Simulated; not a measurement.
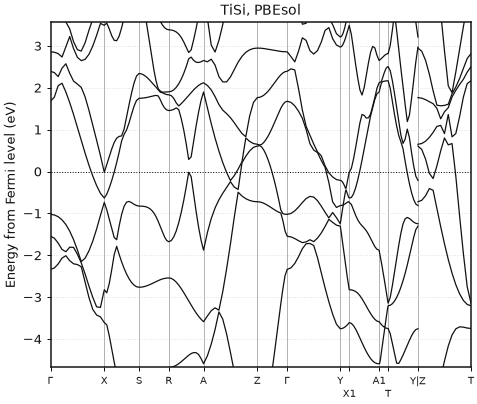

Band structure. Energies are counted from the Fermi level.

The input:

```yaml
crystal:
  lattice:
    - [3.798949, 0.0, 0.0]
    - [0.0, 1.806697, 2.139481]
    - [0.0, -1.806697, 2.139481]
  atoms:
    - { symbol: Ti, position: [0.0, 0.044836, 0.044836] }
    - { symbol: Si, position: [0.5, 0.556664, 0.556664] }
hamiltonian:
  xc: pbesol
  pseudopotentials: { kind: paw }
kpoints:
  mp_grid: { grid: [7, 10, 10] }
  band_path:
    path:
      - [[0.0, 0.0, 0.0], [0.0, 0.428276372, -0.428276372], [0.0, 0.0, -0.5], [-0.5, 0.0, -0.5], [-0.5, 0.428276372, -0.428276372], [-0.5, 0.0, 0.0], [0.0, 0.0, 0.0], [0.0, -0.5, -0.5], [0.0, -0.428276372, -0.571723628], [-0.5, -0.428276372, -0.571723628], [-0.5, -0.5, -0.5], [0.0, -0.5, -0.5]]
      - [[-0.5, 0.0, 0.0], [-0.5, -0.5, -0.5]]
    npoints: 14
scf:
  occupations: { method: fermi_dirac, width: 0.05 }
  n_extra_bands: 6
output:
  forces: true
  stress: true
  eigenvalues: true
  fatbands: false
```

System: TiSi, space group Amm2 (No. 38), 2 atoms in the primitive cell.

Level of theory: PBEsol, built-in PAW, no spin polarisation, no spin-orbit coupling, 7×10×10 k mesh, 420 eV cutoff, Fermi-Dirac smearing of 0.05 eV.

### Does this material conduct, going by its bands?

A metal: bands cross the Fermi level along this path.

### Which levels at T lie nearest to the Fermi level?

At T the nearest levels lie 3.14 eV below and 2.17 eV above the Fermi level.

The PAW data sets were made with another functional. The cell is at −4 GPa in this functional. The cell comes from a database of computed structures, and whether it is the stable form of this composition wasn't checked. Bands are joined in order of energy, so crossings between the computed points show as kinks or gaps. In reduced coordinates of the cell that was run, X is (0, 0.428, −0.428), S is (0, 0, −0.5), R is (−0.5, 0, −0.5), A is (−0.5, 0.428, −0.428), Z is (−0.5, 0, 0), Y is (0, −0.5, −0.5), X1 is (0, −0.428, −0.572), A1 is (−0.5, −0.428, −0.572) and T is (−0.5, −0.5, −0.5).

Run time: the PBEsol band structure behind this (2 atoms in its input) took 5.4 s of wall time on 2 threads of Arm Neoverse V1, with a peak memory of 0.35 GiB. The command was `dft run input.yaml --threads 2 --pin off --max-ram 5632MiB --backend cpu --events-out ev --progress --plain --runs-dir out`. The host was shared, so the time is rough. The program was a development build.
